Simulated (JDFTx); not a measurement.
# Geometry relaxation of LaBi (part 1 of 2)

LaBi (Fm-3m, 2 atoms in the cell), computed with Kohn-Sham DFT of a periodic cell, TPSS, SG15-PBE-1.2, no spin polarisation (JDFTx 1.7.0 (patched build)).

The structure derives from an entry of the Crystallography Open Database.

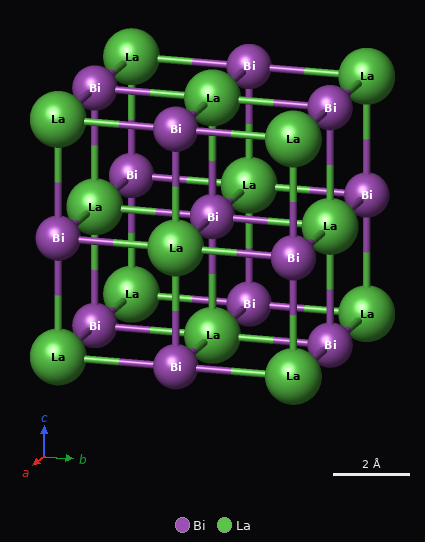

**Figure 1.** The input geometry (ball-and-stick view of the cell 4 times as large as that of the calculation, set on its symmetry axes, seen slightly off an axis). An atom can appear more than once, as a periodic image. Near neighbours in the periodic cell (some may lie outside the picture): Bi has 6 La at 3.28 Å; La has 6 Bi at 3.28 Å.

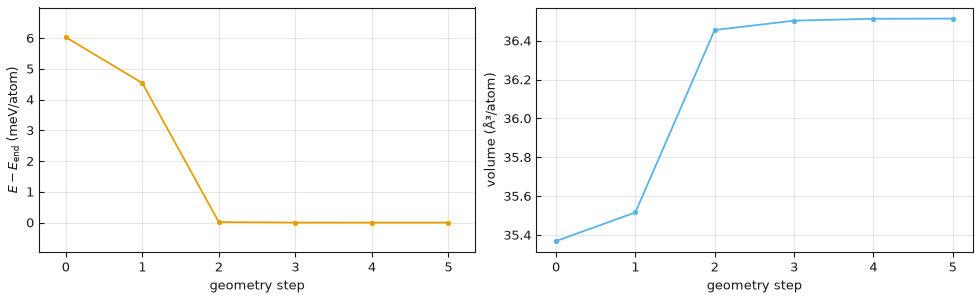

**Figure 2.** Progress of the relaxation, step by step (steps are counted from 0).

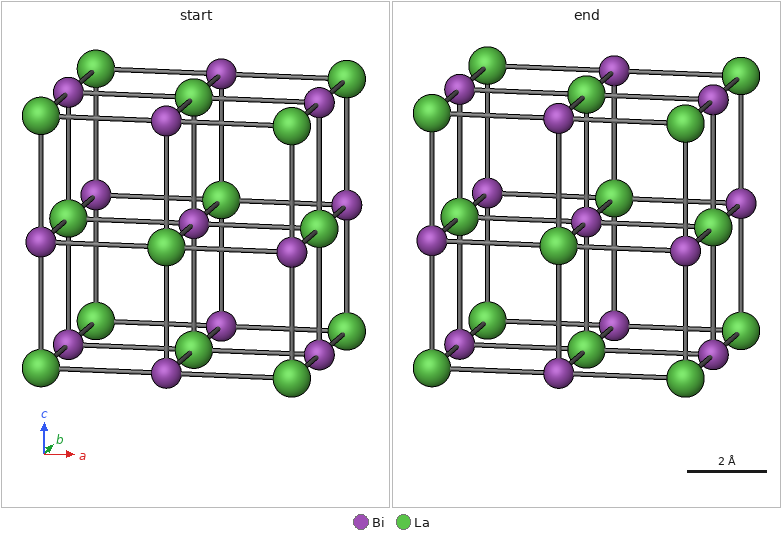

**Figure 3.** Before (left) and after (right) the relaxation, at one scale (ball-and-stick view of the cell 4 times as large as that of the calculation, set on its symmetry axes, seen slightly off an axis). No atom moves by more than 0.005 Å relative to the cell. The volume changes by +3.2 %, with a = b = c 6.565 → 6.635 Å (+1.1 %). Among the contacts that change: Bi1–La2 3.283 → 3.318 Å. The space group stays Fm-3m (No. 225). The energy falls by 6.0 meV per atom in 5 geometry steps. All forces vanish by symmetry, so only the cell relaxes. (Atoms are counted from 1 in the order of the input.)

The input that produced these results follows, with the program's output.

### Input file
```
lattice \
    0.0000000000     6.2030260041     6.2030260041 \
    6.2030260041     0.0000000000     6.2030260041 \
    6.2030260041     6.2030260041     0.0000000000
coords-type Lattice
ion Bi     0.5000000000     0.5000000000     0.5000000000 1
ion La     0.0000000000     0.0000000000     0.0000000000 1

ion-species pseudo/Bi.upf
ion-species pseudo/La.upf
elec-cutoff 40 320
elec-ex-corr mgga-TPSS
kpoint-folding 2 2 2
elec-smearing Fermi 0.0018374661
elec-n-bands 19
electronic-SCF nIterations 100 energyDiffThreshold 1e-09
electronic-minimize nIterations 30 energyDiffThreshold 1e-7
forces-output-coords Cartesian
lattice-minimize nIterations 40 energyDiffThreshold 1e-6

dump-name run.$VAR
dump End Ecomponents EigStats BandEigs Kpoints Forces Stress ElecDensity KEdensity
```

Command:
```bash
jdftx -c 1 -i LaBi.in -o LaBi.out
```

### What the program printed
```
*************** JDFTx 1.7.0 (patched build) ***************

Input parsed successfully to the following command list (including defaults):
[... the input with its defaults ...]

---------- Setting up symmetries ----------

Found 48 point-group symmetries of the bravais lattice
Found 48 space-group symmetries with basis
Applied RMS atom displacement 0 bohrs to make symmetries exact.

---------- Initializing the Grid ----------
R =
[            0      6.20303      6.20303  ]
[      6.20303            0      6.20303  ]
[      6.20303      6.20303            0  ]
unit cell volume = 477.354
G =
[  -0.506461   0.506461   0.506461  ]
[   0.506461  -0.506461   0.506461  ]
[   0.506461   0.506461  -0.506461  ]
Minimum fftbox size, Smin = [  72  72  72  ]
Chosen fftbox size, S = [  72  72  72  ]

---------- Initializing tighter grid for wavefunction operations ----------
R =
[            0      6.20303      6.20303  ]
[      6.20303            0      6.20303  ]
[      6.20303      6.20303            0  ]
unit cell volume = 477.354
G =
[  -0.506461   0.506461   0.506461  ]
[   0.506461  -0.506461   0.506461  ]
[   0.506461   0.506461  -0.506461  ]
Minimum fftbox size, Smin = [  52  52  52  ]
Chosen fftbox size, S = [  54  54  54  ]

---------- Exchange Correlation functional ----------
Initalized TPSS mGGA exchange.
Initalized TPSS mGGA correlation.

---------- Setting up pseudopotentials ----------
Width of ionic core gaussian charges (only for fluid interactions / plotting) set to 0

Reading pseudopotential file 'pseudo/Bi.upf':
  'Bi' pseudopotential, 'PBE' functional
  Generated using ONCVPSP code by D. R. Hamann
  15 valence electrons, 0 orbitals, 8 projectors, 602 radial grid points, with lMax = 3
  Core radius for overlap checks: 3.04 bohrs.

Reading pseudopotential file 'pseudo/La.upf':
  'La' pseudopotential, 'PBE' functional
  Generated using ONCVPSP code by D. R. Hamann
  11 valence electrons, 0 orbitals, 8 projectors, 602 radial grid points, with lMax = 3
  Core radius for overlap checks: 2.50 bohrs.

Initialized 2 species with 2 total atoms.

Folded 1 k-points by 2x2x2 to 8 k-points.

---------- Setting up k-points, bands, fillings ----------
Reduced to 3 k-points under symmetry.
Computing the number of bands and number of electrons
Calculating initial fillings.
nElectrons:  26.000000   nBands: 19   nStates: 3

----- Setting up reduced wavefunction bases (one per k-point) -----
average nbasis = 5732.875 , ideal nbasis = 5767.994

---------- Setting up ewald sum ----------
Optimum gaussian width for ewald sums = 2.817307 bohr.
Real space sum over 1331 unit cells with max indices [  5  5  5  ]
Reciprocal space sum over 2197 terms with max indices [  6  6  6  ]

---------- Allocating electronic variables ----------
Initializing wave functions:  (No orbitals for LCAO)  bandwidth-limited random numbers

--------- Lattice Minimization ---------

Setting the auxilliary hamiltonian equal to the subspace hamiltonian.

-------- Electronic minimization -----------
Will mix electronic and kinetic density at each iteration.
	FillingsUpdate:  mu: +0.891269757  nElectrons: 26.000000
	FillingsUpdate:  mu: -0.000000000  nElectrons: 26.000000
SCF: Cycle:  0   F: -89.637090995101090   dF: -2.439e+01   |Residual|: 4.277e+00   |deigs|: 1.407e+00
	FillingsUpdate:  mu: -0.000000000  nElectrons: 26.000000
SCF: Cycle:  1   F: -92.889426603397993   dF: -3.252e+00   |Residual|: 6.431e+00   |deigs|: 2.793e-01
	FillingsUpdate:  mu: -0.192730109  nElectrons: 26.000000
SCF: Cycle:  2   F: -89.687023679185202   dF: +3.202e+00   |Residual|: 1.028e+01   |deigs|: 3.824e-01
	FillingsUpdate:  mu: +0.464386170  nElectrons: 26.000000
SCF: Cycle:  3   F: -95.826666900623280   dF: -6.140e+00   |Residual|: 1.677e+00   |deigs|: 1.597e+00
	FillingsUpdate:  mu: +0.479372256  nElectrons: 26.000000
SCF: Cycle:  4   F: -99.465024030073437   dF: -3.638e+00   |Residual|: 1.950e+00   |deigs|: 3.466e-01
	FillingsUpdate:  mu: +0.375494176  nElectrons: 26.000000
SCF: Cycle:  5   F: -99.601666334619509   dF: -1.366e-01   |Residual|: 2.175e+00   |deigs|: 1.662e-01
	FillingsUpdate:  mu: +0.396447605  nElectrons: 26.000000
SCF: Cycle:  6   F: -99.828128784614918   dF: -2.265e-01   |Residual|: 1.585e+00   |deigs|: 9.278e-02
	FillingsUpdate:  mu: +0.402927356  nElectrons: 26.000000
SCF: Cycle:  7   F: -99.824347568537462   dF: +3.781e-03   |Residual|: 6.682e-01   |deigs|: 1.515e-02
	FillingsUpdate:  mu: +0.413137714  nElectrons: 26.000000
SCF: Cycle:  8   F: -99.832559988586212   dF: -8.212e-03   |Residual|: 1.650e-01   |deigs|: 4.739e-02
	FillingsUpdate:  mu: +0.394582140  nElectrons: 26.000000
SCF: Cycle:  9   F: -99.842107866217631   dF: -9.548e-03   |Residual|: 7.091e-02   |deigs|: 3.882e-02
	FillingsUpdate:  mu: +0.387601910  nElectrons: 26.000000
[... 54 further cycles ...]
SCF: Cycle: 64   F: -99.849894736858531   dF: -5.630e-09   |Residual|: 2.131e-04   |deigs|: 4.993e-04
	FillingsUpdate:  mu: +0.389869703  nElectrons: 26.000000
SCF: Cycle: 65   F: -99.849894740876692   dF: -4.018e-09   |Residual|: 2.445e-04   |deigs|: 4.007e-04
	FillingsUpdate:  mu: +0.389869221  nElectrons: 26.000000
SCF: Cycle: 66   F: -99.849894745474884   dF: -4.598e-09   |Residual|: 2.084e-04   |deigs|: 4.851e-04
	FillingsUpdate:  mu: +0.389868917  nElectrons: 26.000000
SCF: Cycle: 67   F: -99.849894748448889   dF: -2.974e-09   |Residual|: 1.803e-04   |deigs|: 4.647e-04
	FillingsUpdate:  mu: +0.389868472  nElectrons: 26.000000
SCF: Cycle: 68   F: -99.849894751402374   dF: -2.953e-09   |Residual|: 1.294e-04   |deigs|: 3.467e-04
	FillingsUpdate:  mu: +0.389867777  nElectrons: 26.000000
SCF: Cycle: 69   F: -99.849894753636590   dF: -2.234e-09   |Residual|: 5.565e-05   |deigs|: 2.688e-04
	FillingsUpdate:  mu: +0.389867907  nElectrons: 26.000000
SCF: Cycle: 70   F: -99.849894754900220   dF: -1.264e-09   |Residual|: 8.736e-05   |deigs|: 3.968e-04
	FillingsUpdate:  mu: +0.389867904  nElectrons: 26.000000
SCF: Cycle: 71   F: -99.849894756165753   dF: -1.266e-09   |Residual|: 8.271e-05   |deigs|: 4.577e-04
	FillingsUpdate:  mu: +0.389867841  nElectrons: 26.000000
SCF: Cycle: 72   F: -99.849894757119827   dF: -9.541e-10   |Residual|: 7.407e-05   |deigs|: 3.109e-04
	FillingsUpdate:  mu: +0.389868012  nElectrons: 26.000000
SCF: Cycle: 73   F: -99.849894757765341   dF: -6.455e-10   |Residual|: 7.269e-05   |deigs|: 2.097e-04
SCF: Converged (|Delta E|<1.000000e-09 for 2 iters).

Setting wave functions to eigenvectors of Hamiltonian
# Lattice vectors:
R =
[            0      6.20303      6.20303  ]
[      6.20303            0      6.20303  ]
[      6.20303      6.20303            0  ]
unit cell volume = 477.354

# Strain tensor in Cartesian coordinates:
[            0            0            0  ]
[            0            0            0  ]
[            0            0            0  ]

# Stress tensor in Cartesian coordinates [Eh/a0^3]:
[ -5.91436e-05            0            0  ]
[            0 -5.91436e-05            0  ]
[            0            0 -5.91436e-05  ]

# Ionic positions in lattice coordinates:
ion Bi   0.500000000000000   0.500000000000000   0.500000000000000 1
ion La   0.000000000000000   0.000000000000000   0.000000000000000 1

# Forces in Cartesian coordinates:
force Bi   0.000000000000000   0.000000000000000  -0.000000000000000 1
force La  -0.000000000000000   0.000000000000000  -0.000000000000000 1

# Energy components:
   Eewald =      -78.4284205949161617
       EH =       20.2030185432012708
     Eloc =      -48.8140636311562375
      Enl =      -20.7748286786980962
      Exc =      -12.1082545798802883
       KE =       40.0727745423393316
-------------------------------------
     Etot =      -99.8497743991101885
       TS =        0.0001203586551596
-------------------------------------
        F =      -99.8498947577653411

LatticeMinimize: Iter:   0  F: -99.849894757765341  |grad|_K:  6.257e-03

-------- Electronic minimization -----------
Will mix electronic and kinetic density at each iteration.
	FillingsUpdate:  mu: +0.389868012  nElectrons: 26.000000
	FillingsUpdate:  mu: +0.388976972  nElectrons: 26.000000
SCF: Cycle:  0   F: -99.849921297104416   dF: -2.249e-05   |Residual|: 1.741e-02   |deigs|: 1.600e-04
	FillingsUpdate:  mu: +0.389097893  nElectrons: 26.000000
SCF: Cycle:  1   F: -99.849930486145709   dF: -9.189e-06   |Residual|: 7.960e-03   |deigs|: 6.432e-04
	FillingsUpdate:  mu: +0.389200387  nElectrons: 26.000000
[... 7 further cycles ...]
SCF: Cycle:  9   F: -99.849933042442160   dF: -8.811e-10   |Residual|: 4.301e-05   |deigs|: 2.562e-05
	FillingsUpdate:  mu: +0.389198978  nElectrons: 26.000000
SCF: Cycle: 10   F: -99.849933043096328   dF: -6.542e-10   |Residual|: 4.868e-05   |deigs|: 1.972e-05
SCF: Converged (|Delta E|<1.000000e-09 for 2 iters).

Setting wave functions to eigenvectors of Hamiltonian
LatticeMinimize: 	Wolfe criterion not satisfied: alpha: 1  (E-E0)/|gdotd0|: -0.977929  gdotd/gdotd0: 0.955327 (taking cubic step)

-------- Electronic minimization -----------
Will mix electronic and kinetic density at each iteration.
	FillingsUpdate:  mu: +0.389198978  nElectrons: 26.000000
	FillingsUpdate:  mu: +0.387428272  nElectrons: 26.000000
SCF: Cycle:  0   F: -99.849957031875007   dF: -8.951e-05   |Residual|: 3.479e-02   |deigs|: 1.624e-05
	FillingsUpdate:  mu: +0.387665759  nElectrons: 26.000000
SCF: Cycle:  1   F: -99.849994051957779   dF: -3.702e-05   |Residual|: 1.590e-02   |deigs|: 1.297e-03
	FillingsUpdate:  mu: +0.387867946  nElectrons: 26.000000
[... 21 further cycles ...]
SCF: Cycle: 23   F: -99.850004274433616   dF: -5.060e-11   |Residual|: 3.680e-06   |deigs|: 2.976e-06
	FillingsUpdate:  mu: +0.387864061  nElectrons: 26.000000
SCF: Cycle: 24   F: -99.850004274467778   dF: -3.416e-11   |Residual|: 2.182e-06   |deigs|: 5.999e-06
SCF: Converged (|Delta E|<1.000000e-09 for 2 iters).

Setting wave functions to eigenvectors of Hamiltonian
# Lattice vectors:
R =
[            0      6.21163      6.21163  ]
[      6.21163            0      6.21163  ]
[      6.21163      6.21163            0  ]
unit cell volume = 479.343

# Strain tensor in Cartesian coordinates:
[   0.00138711            0            0  ]
[            0   0.00138711            0  ]
[            0            0   0.00138711  ]

# Stress tensor in Cartesian coordinates [Eh/a0^3]:
[ -5.09432e-05            0            0  ]
[            0 -5.09432e-05            0  ]
[            0            0 -5.09432e-05  ]

# Ionic positions in lattice coordinates:
ion Bi   0.500000000000000   0.500000000000000   0.500000000000000 1
ion La   0.000000000000000   0.000000000000000  -0.000000000000000 1

# Forces in Cartesian coordinates:
force Bi   0.000000000000000  -0.000000000000000  -0.000000000000000 1
force La  -0.000000000000000   0.000000000000000  -0.000000000000000 1

# Energy components:
   Eewald =      -78.3197826537546433
       EH =       20.2565300611581449
     Eloc =      -48.9727557136088265
      Enl =      -20.7754795034095352
      Exc =      -12.1055899557140645
       KE =       40.0672025702872361
-------------------------------------
     Etot =      -99.8498751950417045
       TS =        0.0001290794260743
-------------------------------------
        F =      -99.8500042744677785

LatticeMinimize: Iter:   1  F: -99.850004274467778  |grad|_K:  5.412e-03  alpha:  3.000e+00  linmin: -1.000e+00
```
